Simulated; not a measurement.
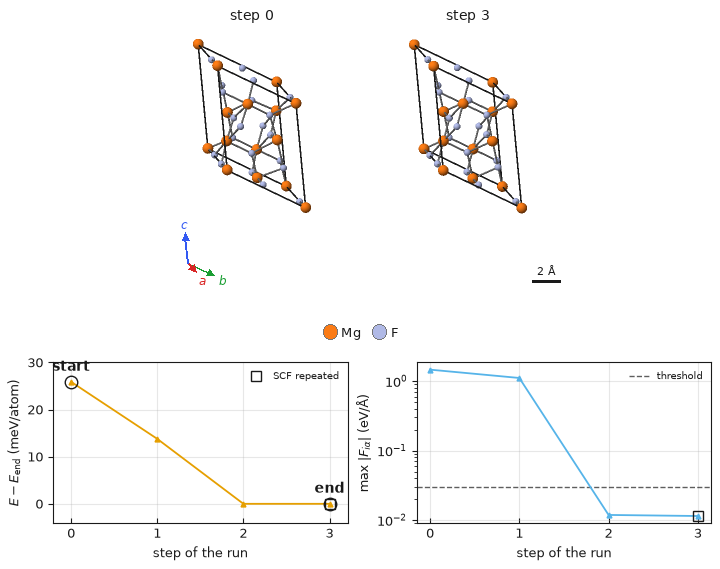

First and last geometry of a relaxation of solid MgF2 (set up in P1), with the history of the run. A ball-and-stick model of the cell of the calculation, seen slightly off an axis.

All numbers below come from DFT r2SCAN, scalar-relativistic, plane waves, PAW.

The input:
```yaml
crystal:
  lattice:
    - [4.6218611528, 4.6218611528, 0.0]
    - [-4.6218611528, 4.6218611528, 0.0]
    - [0.0, -4.6218611528, 6.0927404869]
  atoms:
    - { symbol: Mg, position: [0.6136882154, 0.1161912199, 0.2435076279] }
    - { symbol: Mg, position: [0.8853128906, 0.3823021947, 0.7495872639] }
    - { symbol: Mg, position: [0.1261548083, 0.6199661449, 0.2437990044] }
    - { symbol: Mg, position: [0.3754754963, 0.8708768967, 0.7570637936] }
    - { symbol: Mg, position: [0.2544937403, 0.2466957686, 0.4905521245] }
    - { symbol: Mg, position: [0.5137665151, 0.5026504168, 0.0108804431] }
    - { symbol: Mg, position: [0.7562153383, 0.7598909713, 0.5159134405] }
    - { symbol: Mg, position: [0.0010152715, 0.0007449223, 0.0045668469] }
    - { symbol: F, position: [0.6906340811, -0.0003626404, -0.0034153722] }
    - { symbol: F, position: [0.9462375439, 0.245745747, 0.498319703] }
    - { symbol: F, position: [0.20153875, 0.5133309189, 0.0006533417] }
    - { symbol: F, position: [0.453258537, 0.7487502413, 0.4972430399] }
    - { symbol: F, position: [0.6270711709, 0.8399223699, 0.2490172841] }
    - { symbol: F, position: [0.8688224968, 0.066212262, 0.7463739847] }
    - { symbol: F, position: [0.1181786142, 0.3164600715, 0.2445616772] }
    - { symbol: F, position: [0.3662912721, 0.5615433372, 0.7436540954] }
    - { symbol: F, position: [0.3074759729, 0.0094523443, 0.0079199126] }
    - { symbol: F, position: [0.5568081593, 0.254282154, 0.5035520767] }
    - { symbol: F, position: [0.8115746236, 0.5057294647, 0.005385753] }
    - { symbol: F, position: [0.0534820246, 0.7523013023, 0.5039688601] }
    - { symbol: F, position: [0.615976743, 0.4358754601, 0.2417302003] }
    - { symbol: F, position: [0.8768240781, 0.6637701444, 0.7439815101] }
    - { symbol: F, position: [0.1163862809, 0.9218448552, 0.2432745816] }
    - { symbol: F, position: [0.3703466181, 0.1788269846, 0.7498712057] }
basis:
  ecutwfc: 500
  xc_grid: 3
kpoints:
  mp_grid: { grid: [2, 2, 2], shift: [0.0, 0.0, 0.0] }
hamiltonian:
  xc: r2scan
scf:
  occupations: { method: gaussian, width: 0.02 }
output:
  forces: true
  stress: false
  eigenvalues: true
relax:
  adjacent_minimum: "off"
  f_tol: 0.03
  max_steps: 25
```

Launched with:
```bash
dft run input.yaml --threads 8 --pin off --max-ram 14336MiB --backend cpu --events-out ev --progress --plain --runs-dir out
```

### Did the run converge, and what did it change?

It converged. After 2 accepted moves (3 points after the start) the energy has fallen by 25.9 meV per atom. The largest force component goes from 1.5 to 0.011 eV/Å. 1 step only repeated the SCF at the same geometry. F13 moves most: 0.12 Å roughly along −b. Largest moves by element: F 0.12 Å, Mg 0.10 Å. The cell doesn't change. Among the contacts that change: Mg1–F13 1.825 → 1.980 Å, Mg7–F13 2.143 → 1.995 Å, Mg6–F21 1.845 → 1.993 Å, Mg2–F22 1.859 → 1.980 Å. Bond angles that change, for instance: F13–Mg6–F24 173.1° → 179.8°, F14–Mg7–F22 86.3° → 80.4°, F11–Mg6–F16 84.3° → 89.9°. The space group (tolerance 0.01 Å) goes from P1 (No. 1) to P4_2/mnm (No. 136). The run took 15 s on 8 threads of Arm Neoverse V2 (shared host), peak memory 1.7 GiB.

```
step  E − E(0), meV/atom  largest force component, eV/Å                         note
   0                0.00                         1.4648                             
   1              -12.11                         1.1113                             
   2              -25.89                         0.0118                             
   3              -25.89                         0.0114  same geometry, SCF repeated
```
